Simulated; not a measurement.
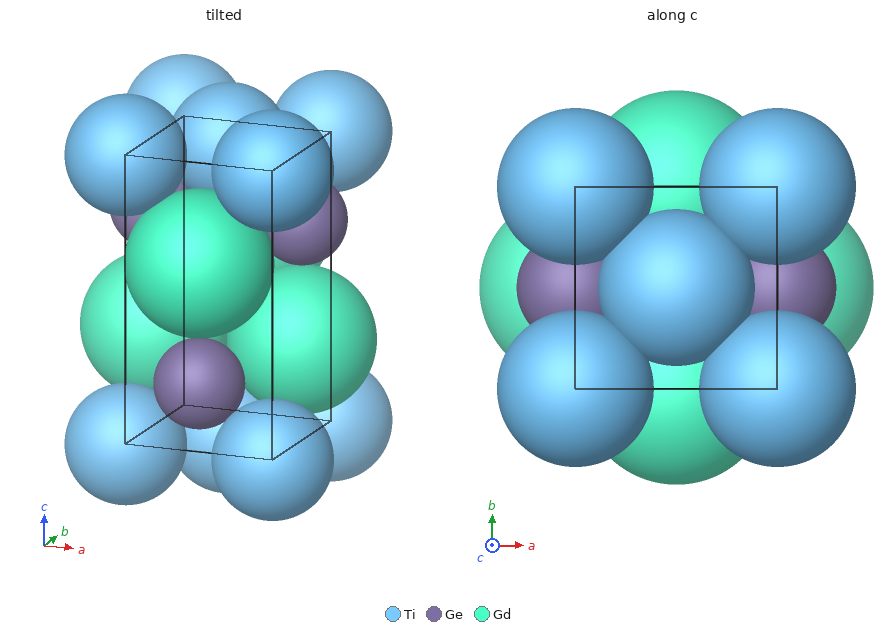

Drawn in the space-filling manner and seen slightly off an axis and along the c axis. Lines trace the edges of the conventional unit cell. Cell: a = 4.13 Å, b = 4.13 Å, c = 7.83 Å, α = 90.00°, β = 90.00°, γ = 90.00°.

The picture shows a structure as deposited in the Crystallography Open Database, scaled to 104.2 % of the listed volume; the geometry isn't optimised. The program was used for an electronic-structure calculation on it.

Q: What is this?

A: The formula is GdTiGe. The symmetry is that of P4/nmm (No. 129), on a primitive tetragonal lattice. The structure is of the kind named PbFCl type. One cell contains 2 Gd, 2 Ti, 2 Ge, 6 atoms in all.

Results below were computed with an electronic-structure code, DFT, PAW plane waves, r2SCAN; the settings were 500 eV cutoff, 6×6×3 k-points, Fermi-Dirac smearing of 0.1 eV, collinear spins.

Q: Which atoms carry magnetic moments in this run, and how do they order?

A: The state reached is ferrimagnetic. Sizes: Gd 7.3 μB and Ti 0.8 μB; net moment 13.3 μB in the run's cell of 6 atoms.

Q: Classify it as metallic or gapped, with the value.

A: No gap: in this calculation bands cross the Fermi level.

Q: What net charge does each kind of atom have (Bader)?

A: Gd +1.32 e; Ti +0.81 e; Ge -2.13 e.

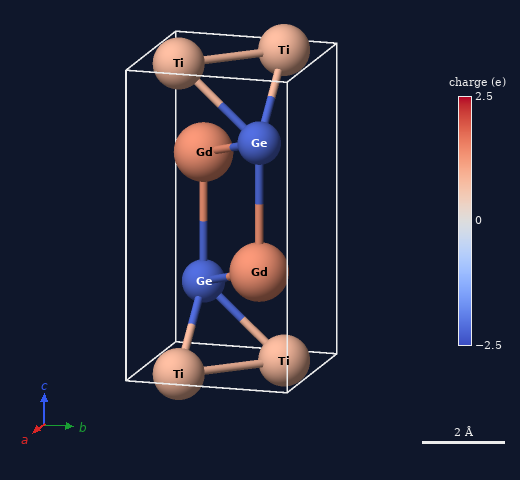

The atoms coloured by those charges. The run's cell of 6 atoms is drawn, so axes and origin can differ from the first picture.

Q: Is the structure relaxed at this level of theory?

A: No. The largest force is 0.19 eV/Å, on Ge. The pressure is -3.0 GPa, so the cell would contract.

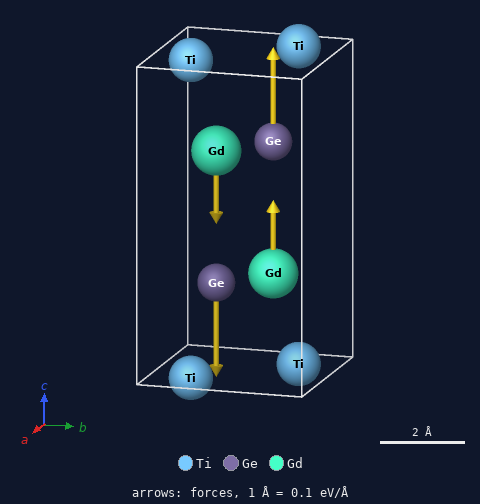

The forces as arrows. The run's cell of 6 atoms is drawn, so axes and origin can differ from the first picture.

Time and hardware: the run behind this (6 atoms in its input) took 1.9 min on one thread (processor not recorded). The program was a development build.
